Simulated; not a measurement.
**Band-structure calculation, with input and output: NaHF2**

NaHF2 (4 atoms in the cell), computed with DFT PBEsol, scalar-relativistic, plane waves, PAW, no spin polarisation.

The structure derives from an entry of the Crystallography Open Database.

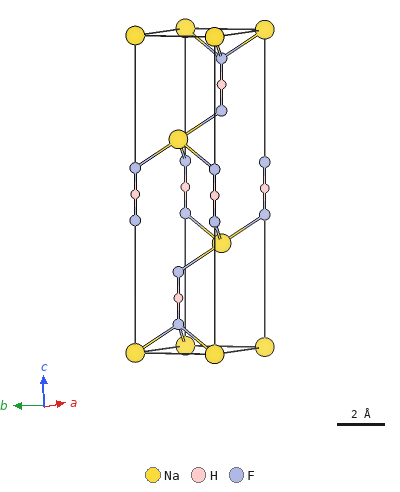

The input geometry (ball-and-stick view of the cell 3 times as large as that of the calculation, set on its symmetry axes, seen at an oblique angle).

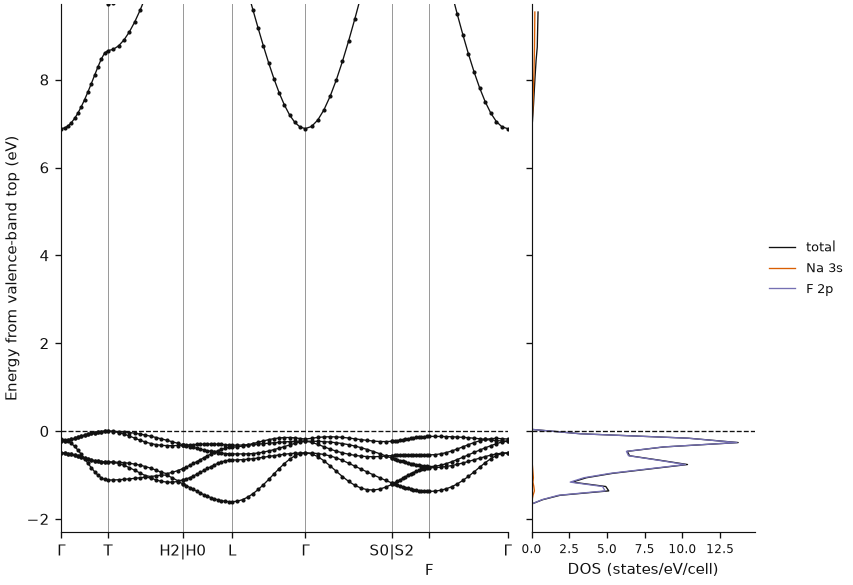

Band structure along Γ–T–H2|H0–L–Γ–S0|S2–F–Γ and density of states (projected on Löwdin-orthogonalised atomic shells), with energies from the valence-band top. There is a gap of 6.89 eV on this path, indirect, from T to Γ.

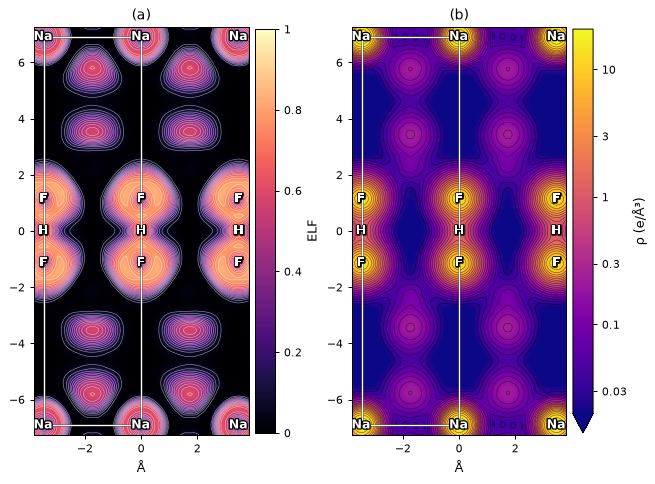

(a) ELF; (b) valence pseudo-density on the (010) plane of the conventional cell. The plane passes through Na, H and F nuclei. Away from the nuclei the density in this plane falls to 0.005 e/Å³ at its lowest. The strong features right at Na lie inside the PAW spheres (semicore, d or f shells) and say nothing about bonding. In a PAW calculation such maps are meaningful between the atoms, not at the nuclei.

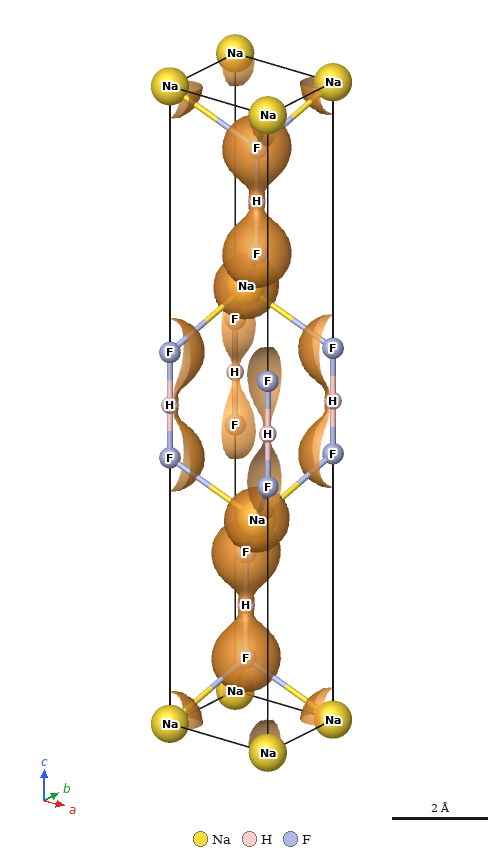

Isosurface of the valence electron density at 1 e/Å³ (orange), seen slightly off an axis. Sticks mark near contacts. The outline is the cell set on symmetry axes. At this value the density breaks into separate islands; it holds about 75 % of the electrons treated as valence (semicore included). It is pinched off along the Na–F (2.32 Å) contacts. On the grid the lowest density along these lines, outside the cores, is 1.2 e/Å³ (F–H, 1.14 Å) and 0.13 e/Å³ (Na–F, 2.32 Å).

The input and output of the run follow.

The input:
```yaml
crystal:
  lattice:
    - [1.7367649141, 1.0027216907, 4.6088801875]
    - [-1.7367649141, 1.0027216907, 4.6088801875]
    - [0.0, -2.0054433813, 4.6088801875]
  atoms:
    - { symbol: Na, position: [0.0, 0.0, 0.0] }
    - { symbol: H, position: [0.5, 0.5, 0.5] }
    - { symbol: F, position: [0.4172854821, 0.4172854821, 0.4172854821] }
    - { symbol: F, position: [0.5827145179, 0.5827145179, 0.5827145179] }
basis:
  ecutwfc: 420
kpoints:
  mp_grid: { grid: [9, 9, 9] }
  band_path:
    path:
      - [[0.0, 0.0, 0.0], [0.5, 0.5, 0.5], [0.80177757, 0.19822243, 0.5]]
      - [[0.5, -0.19822243, 0.19822243], [0.5, 0.0, 0.0], [0.0, 0.0, 0.0], [0.34911122, -0.34911122, 0.0]]
      - [[0.65088878, 0.0, 0.34911122], [0.5, 0.0, 0.5], [0.0, 0.0, 0.0]]
    npoints: 14
hamiltonian:
  xc: pbesol
scf:
  occupations: { method: gaussian, width: 0.02 }
  n_extra_bands: 10
output:
  forces: true
  stress: true
  eigenvalues: true
  populations: true
  dos: { projected: true, de: 0.02, nscf_kmesh: { grid: [14, 14, 14] } }
  bader: true
  write_density: true
  write_potential: true
  elf: true
  volumetric_format: npy
```

Launched with:
```bash
dft run input.yaml --threads 1 --pin off --max-ram 2560MiB --backend cpu --events-out ev --progress --plain --runs-dir out
```

The program's output:
```
basis.fft_grid_basis auto: the FFT boxes are laid along the combinations [[1, -1, 0], [0, 1, 0], [0, -1, 1]] of the cell's own vectors, 3.474, 5.026 and 3.474 Å long. The dense box has 24×36×24 points. Along the cell's own vectors, as sized, it would have 36×36×36, 2.25 times as many. Of the 12 symmetry operations that the crystal satisfies within crystal.symmetry.tolerance (time reversal apart; of a slab, those that keep its plane) the dense box along the cell's own vectors carries 12, and the one as laid loses 8 of those. basis.fft_grid_basis: typed keeps the cell's own vectors: state it where this run's energies or levels are differenced outside the engine with another run's, or held beside a run that keeps those vectors. Those combinations have planes normal to reciprocal vector 3, as the cell's own vectors have. Each planar average written beside output.write_density, output.write_potential has a row for each plane of the box: 24. The volumetric files lie along those combinations, not along the cell's own vectors: a cube or XSF file states them, and fields.json those of NumPy files.
scf.n_extra_bands = 10 over 12 filled bands (N_el = 24.0): the run solves 22 bands
Engine: dft, x86_64-unknown-linux-gnu
Pseudopotentials: kind: paw
Pseudopotential: Na, paw, valence charge 9, recommended cutoff 420 eV (normal), Na.paw
Pseudopotential: H, paw, valence charge 1, recommended cutoff 420 eV (normal), H.paw
Pseudopotential: F, paw, valence charge 7, recommended cutoff 420 eV (normal), F.paw
Functional definition: PBEsol
  exchange = pbesol_x
  correlation = pbesol_c
Crystal: 4 atoms, lattice volume = 48.158 Å³
Basis set: ecut = 420 eV, 957 PW (Γ), FFT grids on a1−a2, a2, −a2+a3, exchange–correlation on 48×72×48 points (8 copies of the dense FFT grid, shifted against one another)
Bands: 22, of which v1, the nominal top of the filled ones, is band 12 counted from 1 (11 counted from 0)
Symmetry: 12 space group operations
Space group: R-3m (ITA 166), of the structure as read, at distance tolerance 3.6e-5 Å
k-points: 85 of 729
Non-local potential: Na, projectors of the file, l = 0: 3, l = 1: 2, l = 2: 1
Non-local potential: H, projectors of the file, l = 0: 2, l = 1: 1
Non-local potential: F, projectors of the file, l = 0: 2, l = 1: 2, l = 2: 1
PAW form: soft (Blöchl's): semilocal exchange-correlation on the pseudo side does not see the compensation charge
PAW frozen core: Na, regenerated for the run's functional, and the local potential with it (the file was generated under x = pbe(κ = 0.804, μ = 0.2195149727645171), c = pbe(β = 0.06672455060314922))
PAW frozen core: F, regenerated for the run's functional, and the local potential with it (the file was generated under x = pbe(κ = 0.804, μ = 0.2195149727645171), c = pbe(β = 0.06672455060314922))
PAW one-centre angular grid: Na, 110 points (default); XC on 64 Gauss nodes
PAW one-centre angular grid: H, 110 points (default); XC on 64 Gauss nodes
PAW one-centre angular grid: F, 110 points (default); XC on 64 Gauss nodes
Initial density: superposition of atomic densities (neutral atoms: chi_scale 0, normalization atom), corrected by the library's trained network
Initial wavefunctions: pseudopotential atomic-orbital guess
Functional: x = pbesol(κ = 0.804, μ = 0.12345679012345678), c = pbesol(β = 0.046)
SCF iter   1: F=—  HF=-3095.912643 eV  |F-HF|=—  |Δ(HF+E_count)|=         —  Δρ=9.39e-3  dr2=2.30e-2  ethr=1.77e-3  ⟨swp⟩=6.0  Hψ=8028  notcnv=0  defer=66
preconditioner: auto → none  [insulator: Δε(μ)=6.754 eV  Ē_g=26.415 eV  σ=0.020 eV  W_gap=1.00  n_scr=14 (ndim 8)  ℏωp=25.1 eV  f_vac=0.263  D(μ)=0.00/eV (n_scr^D=0)  ε∞_Penn≈1.9]
SCF iter   2: F=—  HF=-3095.907086 eV  |F-HF|=—  |Δ(HF+E_count)|=   5.56e-3  Δρ=3.33e-3  dr2=2.92e-3  ethr=9.56e-5  ⟨swp⟩=2.3  Hψ=3849  notcnv=0  defer=246
SCF iter   3: F=—  HF=-3095.906251 eV  |F-HF|=—  |Δ(HF+E_count)|=   8.35e-4  Δρ=6.48e-4  dr2=5.50e-5  ethr=1.22e-5  ⟨swp⟩=2.0  Hψ=2798  notcnv=0  defer=246
SCF iter   4: F=—  HF=-3095.906355 eV  |F-HF|=—  |Δ(HF+E_count)|=   1.04e-4  Δρ=1.62e-4  dr2=3.06e-6  ethr=2.29e-7  ⟨swp⟩=2.5  Hψ=2813  notcnv=0  defer=246
iter 5 did not close the SCF: its close was put off for the readings that it lacked (scf_convergence_deferred on its scf_iter line)
SCF iter   5: F=-3095.906368 eV  HF=-3095.906368 eV  |F-HF|=2.14e-7  |Δ(HF+E_count)|=   1.31e-5  Δρ=1.82e-5  dr2=5.46e-8  ethr=1.27e-8  ⟨swp⟩=2.0  Hψ=2523  notcnv=0  defer=246
SCF iter   6: F=-3095.906368 eV  HF=-3095.906368 eV  |F-HF|=8.96e-9  |Δ(HF+E_count)|=   2.26e-7  Δρ=3.73e-6  dr2=2.78e-9  ethr=2.27e-10  ⟨swp⟩=10.0  Hψ=10290  notcnv=0
SCF 1 converged in 6 iterations: F = -3095.906368 eV  dr2 = 2.78e-9
  greatest PAW one-centre occupation: 0.999 electrons in one spin orbital (limit 2), on the Na atom at site 0 (counted from 0), in its partial waves of l = 0
NSCF: frozen V_eff on 101 k-points
NSCF: frozen V_eff on 288 k-points
SCF converged after 6 iterations
Free energy (F): -3095.906368 eV
Harris-Foulkes:  -3095.906368 eV  (|F-HF|=8.96e-9)
Internal energy: -3095.906368 eV  (E = F + TS)
E sigma→0 (E₀):  -3095.906368 eV
Fermi energy:    1.642767 eV
--- Per-component energies (eV) ---
  E_band       = -339.903377
  E_kinetic    = 547.263517
  E_local      = -2676.310997  (includes V_loc(G=0)·N_el)
  E_nonlocal   = 265.161704
  E_hartree    = 979.827972
  E_xc         = -204.768047
  E_vxc        = -264.266336  (∫ρ·V_xc dr)
  E_paw        = -641.481381  (= ΣΔE_a)
  E_vpaw       = -171.409560  (= ΣTr[D̂ρ^β])
  E_aug_tail   = 0.003323  (compensation charges beyond the density's cutoff)
  E_ewald      = -1365.742038
  E_core_change = 0.139579  (= ΣΔE_core)
  E_smearing   = -0.000000  (= −TS)
  E_closure    = 0.000000  (closes the sum)
  Σ components = -3095.906368   (vs F -3095.906368, Δ=0.00e0)
--- Forces (eV/Å), atoms counted from 1 ---
  atom   1  Na     0.00000000     0.00000000    -0.00000000
  atom   2  H     -0.00000000    -0.00000000     0.00000000
  atom   3  F      0.00000000     0.00000000     0.01098329
  atom   4  F      0.00000000    -0.00000000    -0.01098329
  max |Σ_I F_I| component: 5.78e-19 eV/Å
--- Stress (GPa, compression-positive) ---
       -0.082102       0.000000      -0.000000
        0.000000      -0.082102      -0.000000
       -0.000000      -0.000000      -0.658935
  P = ⅓ Tr σ = -0.2744 GPa (-2.744 kbar)
--- Band table (eV; the first three rows and the last of 85) ---
  k-point 0: bands = ["-48.0552", "-22.1467", "-21.0986", "-20.1162", "-20.1162", "-19.8996", "-6.7143", "-2.2922", "-2.2922", "-2.0251", "-2.0251", "-1.9771", "5.0889", "11.3559", "12.5228", "15.5769", "17.2287", "17.2287", "19.2520", "19.2520", "19.9681", "21.3091"]
  k-point 1: bands = ["-48.0546", "-22.1492", "-21.0766", "-20.1183", "-20.1077", "-19.9225", "-6.6747", "-2.4449", "-2.3113", "-2.1156", "-2.0358", "-1.9423", "5.4205", "11.4425", "12.6720", "15.3947", "16.0464", "17.2863", "18.3188", "18.9722", "20.4205", "21.1942"]
  k-point 2: bands = ["-48.0533", "-22.1553", "-21.0163", "-20.1236", "-20.0887", "-19.9827", "-6.5725", "-2.7998", "-2.3598", "-2.2251", "-2.0635", "-1.9731", "6.3018", "11.6249", "13.0829", "14.0009", "15.5352", "16.7849", "17.4086", "18.5012", "19.3818", "21.9698"]
  k-point 84: bands = ["-48.0546", "-22.1178", "-21.0440", "-20.1183", "-20.0828", "-20.0504", "-6.1321", "-2.8921", "-2.5766", "-2.5112", "-1.8622", "-1.8171", "7.0897", "8.1815", "14.2333", "15.7280", "17.4359", "17.7251", "18.2606", "18.4209", "20.5813", "21.5797"]
--- Löwdin populations: 4 sites ---
  site symbol       q [e]
     0     Na      8.1969
     1      H      0.5612
     2      F      7.5790
     3      F      7.5790
  spilling = 0.003488 (of n_electrons = 24.000000)
--- Bader charges: 4 sites ---
  site symbol  charge [e]  shift [e]
     0     Na      0.8974     0.0006
     1      H      0.7213     0.0032
     2      F     -0.8094     0.0013
     3      F     -0.8094     0.0013
  estimated error of the sums over rays = 2.1e-4 e
```

File bader_charges.tsv:
```
# site	symbol	x_ang	y_ang	z_ang	partial_charge_e	electrons	volume_ang3	relative_density_drop	shared_charge_e	partial_wave_shift_e
# quadrature_error_electrons = 2.1e-4
0	Na	0.0000	0.0000	0.0000	0.89744	10.10256	8.45	-	0.89744	0.00057
1	H	0.0000	0.0000	6.9133	0.72133	0.27867	1.04	-	0.72133	0.00320
2	F	0.0000	0.0000	5.7697	-0.80939	9.80939	18.91	-	-0.80939	0.00132
3	F	0.0000	0.0000	8.0570	-0.80938	9.80938	18.91	-	-0.80938	0.00132
```

Summary:

```json
{"quantity": "outcome", "value": "converged"}
{"quantity": "space group (tolerance 0.01 Å)", "value": "R-3m (166)"}
{"quantity": "electrons treated", "value": "24"}
{"quantity": "free energy", "value": "−3095.9064 eV"}
{"quantity": "Fermi energy", "value": "1.643 eV"}
{"quantity": "gap on the k-point mesh", "value": "6.89 eV"}
{"quantity": "gap on the band path", "value": "6.89 eV"}
{"quantity": "pressure", "value": "−0.27 GPa"}
{"quantity": "largest force (length of the vector)", "value": "0.011 eV/Å"}
{"quantity": "hardware", "value": "1 thread of Intel Xeon (Sapphire Rapids), 10 GiB of memory available, shared host"}
{"quantity": "wall time", "value": "33 s"}
{"quantity": "peak memory", "value": "0.48 GiB"}
```
